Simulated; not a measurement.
Ti: single-point calculation (part 1 of 2)

- system: Ti (slab, 16 atoms in the cell)
- method: DFT PBE+D3(BJ), scalar-relativistic, plane waves, PAW, no spin polarisation

The structure derives from an entry of the Crystallography Open Database. It belongs to a series of runs on one base structure; here: the slab at its places in the relaxed adsorbed structure. Figures and captions count atoms from 1; the log counts them from 0 in places.

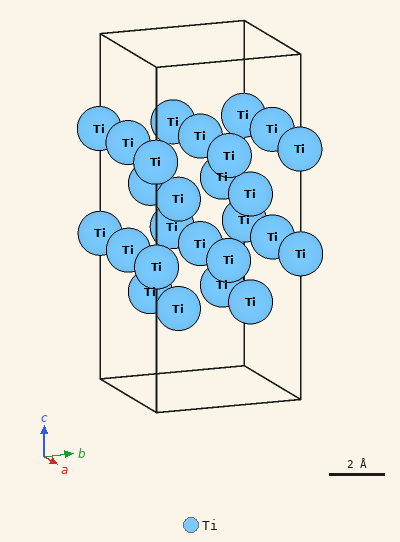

*The structure as given in the input (spheres-only view of the cell of the calculation, with the vacuum cut short, seen slightly off an axis).*

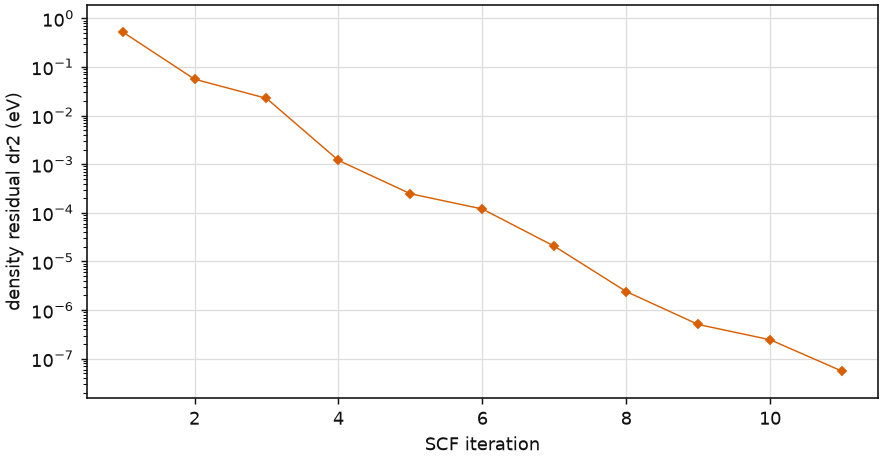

*Convergence of the self-consistent field: density residual dr2 against the SCF iteration.*

The residual falls at every step.

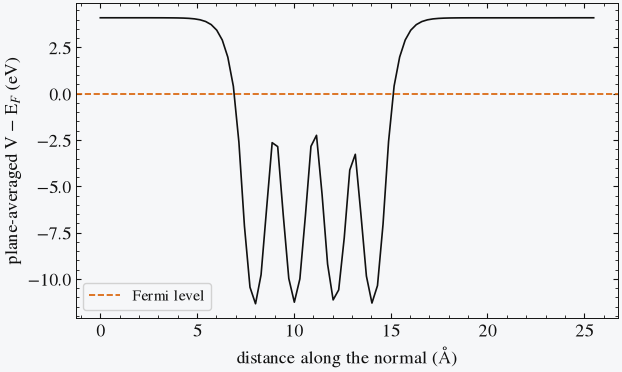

*Plane average of the electrostatic potential energy of an electron across the cell, from the Fermi level.*

The vacuum level lies 4.10 eV above the Fermi level.

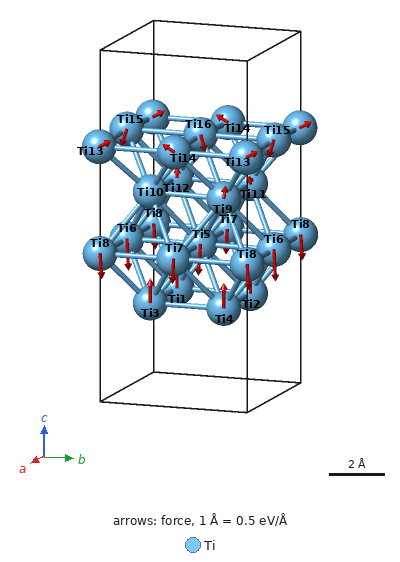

*Forces on the atoms as red arrows (ball-and-stick view of the cell of the calculation, with the vacuum cut short, seen slightly off an axis; atoms are numbered from 1 in the order of the input); the smallest are left out.*

The largest act on Ti5, Ti6 (0.59 eV/Å); Ti2 (0.50 eV/Å); Ti4, Ti7, Ti8 (0.48 eV/Å); Ti1, Ti3 (0.46 eV/Å), among others. The geometry is not a stationary point of this energy.

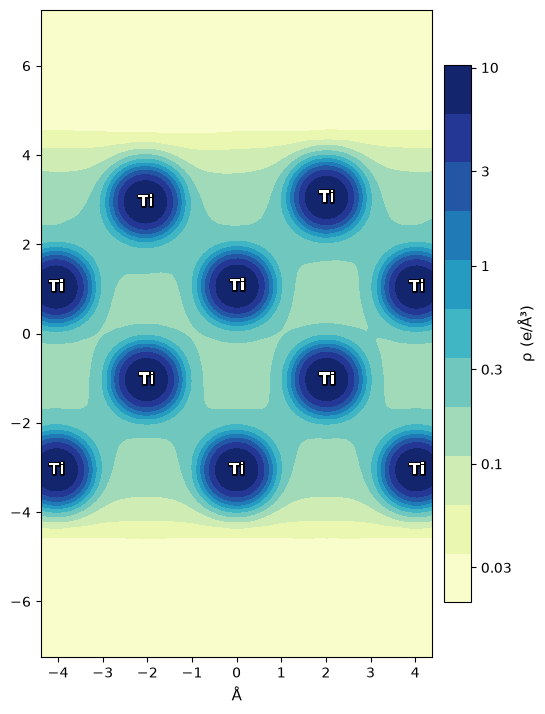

*Valence pseudo-density on the (11̄0) plane of the calculation cell, a cut from vacuum to vacuum.*

The section cuts through Ti sites. Ti–Ti (2.76 Å): ρ is about 0.23 e/Å³ halfway. Ti–Ti (2.84 Å): ρ at the midpoint is about 0.22 e/Å³. Ti–Ti (2.86 Å): the density is about 0.21 e/Å³ at the midpoint. Ti–Ti (2.90 Å): the density is about 0.19 e/Å³ at the midpoint. The density dies away to nearly zero in the vacuum. In a PAW calculation such maps are meaningful between the atoms, not at the nuclei.

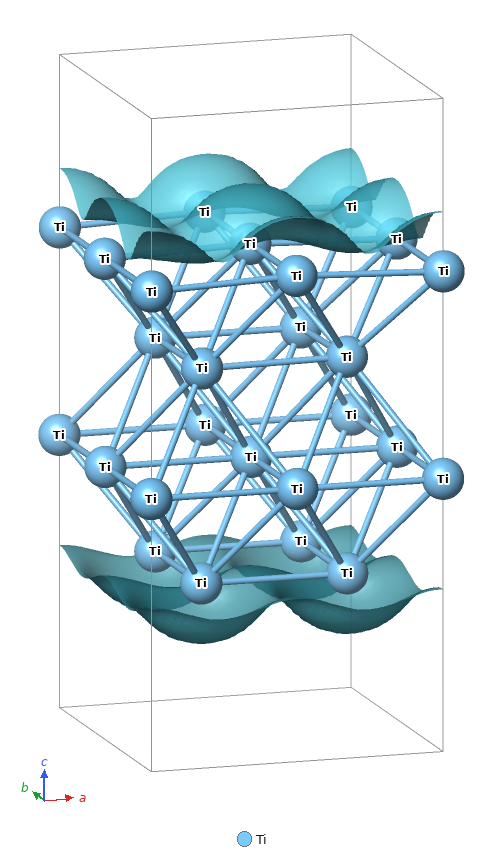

*Isosurface of the valence electron density at 0.15 e/Å³ (cyan), seen slightly off an axis. Sticks mark near contacts.*

At this value the density is joined into sheets; it holds about 95 % of the electrons treated as valence (semicore included). On the grid the lowest density along these lines, outside the cores, is 0.23 e/Å³ (Ti–Ti, 2.76 Å), 0.22 e/Å³ (Ti–Ti, 2.82 Å), 0.2 e/Å³ (Ti–Ti, 2.86 Å) and 0.19 e/Å³ (Ti–Ti, 2.90 Å).

The input that produced these results follows, with the program's output.

The input
```yaml
crystal:
  lattice:
    - [5.7102790045, 0.0, 0.0]
    - [0.0, 5.7102790045, 0.0]
    - [0.0, 0.0, 25.7727655098]
  atoms:
    - { symbol: Ti, position: [0.25, 0.25, 0.3104051832] }
    - { symbol: Ti, position: [0.25, 0.75, 0.3104051832] }
    - { symbol: Ti, position: [0.75, 0.25, 0.3104051832] }
    - { symbol: Ti, position: [0.75, 0.75, 0.3104051832] }
    - { symbol: Ti, position: [0.5, 0.5, 0.3887393652] }
    - { symbol: Ti, position: [0.5, 0.0, 0.3887393652] }
    - { symbol: Ti, position: [0.0, 0.5, 0.3887393652] }
    - { symbol: Ti, position: [0.0, 0.0, 0.3887393652] }
    - { symbol: Ti, position: [0.748464576, 0.7500297967, 0.4691417433] }
    - { symbol: Ti, position: [0.748855381, 0.2498640979, 0.4712653506] }
    - { symbol: Ti, position: [0.2499350038, 0.7499333512, 0.4691580506] }
    - { symbol: Ti, position: [0.2525797343, 0.2499245531, 0.4699684072] }
    - { symbol: Ti, position: [-0.0002419675, -0.0057794631, 0.5430650218] }
    - { symbol: Ti, position: [-0.000376372, 0.50568187, 0.5430277906] }
    - { symbol: Ti, position: [0.4972639501, -0.0011016655, 0.5470248587] }
    - { symbol: Ti, position: [0.4971961876, 0.5013618819, 0.5468922831] }
basis:
  ecutwfc: 420
kpoints:
  mp_grid: { grid: [4, 4, 1] }
hamiltonian:
  xc: pbe
  dispersion: d3bj
scf:
  occupations: { method: gaussian, width: 0.1 }
output:
  forces: true
  eigenvalues: true
  write_density: true
  volumetric_format: npy
efield:
  axis: 3
  dipole_correction: true
  ramp_width: 0.04
```

Command:
```bash
dft run input.yaml --threads 4 --pin off --max-ram 10240MiB --backend cpu --events-out ev --progress --plain --runs-dir out
```

What the program printed
```
Engine: dft, aarch64-unknown-linux-gnu
Pseudopotentials: kind: paw
Pseudopotential: Ti, paw, valence charge 12, recommended cutoff 420 eV (normal), Ti.paw
Functional definition: PBE
  parameter kappa = 0.804
  parameter beta = 0.06672455060314922
  exchange = pbe_x(kappa = kappa, mu = beta*pi^2/3)
  correlation = pbe_c(beta = beta)
Crystal: 16 atoms, lattice volume = 840.380 Å³
Basis set: ecut = 420 eV, 16523 PW (Γ), exchange–correlation on 80×80×360 points (8 copies of the dense FFT grid, shifted against one another)
Bands: 116, of which v1, the nominal top of the filled ones, is band 96 counted from 1 (95 counted from 0)
Symmetry: 1 space group operations
Space group: P1 (ITA 1), of the structure as read, at distance tolerance 9.4e-5 Å
k-points: 10 of 16 (time reversal used)
Non-local potential: Ti, projectors of the file, l = 0: 3, l = 1: 2, l = 2: 3, l = 3: 1
PAW form: soft (Blöchl's): semilocal exchange-correlation on the pseudo side does not see the compensation charge
PAW one-centre angular grid: Ti, 590 points (default); XC on 64 Gauss nodes
Initial density: superposition of atomic densities (neutral atoms: chi_scale 0, normalization atom), corrected by the library's trained network
Initial wavefunctions: pseudopotential atomic-orbital guess
Functional: x = pbe(κ = 0.804, μ = 0.2195149727645171), c = pbe(β = 0.06672455060314922)
```

The PBE+D3(BJ) single point behind this (16 atoms in its input) took 26 s of wall time on 4 threads of Arm Neoverse V2, with a peak memory of 2.2 GiB. The host was shared, and the program was a development build.
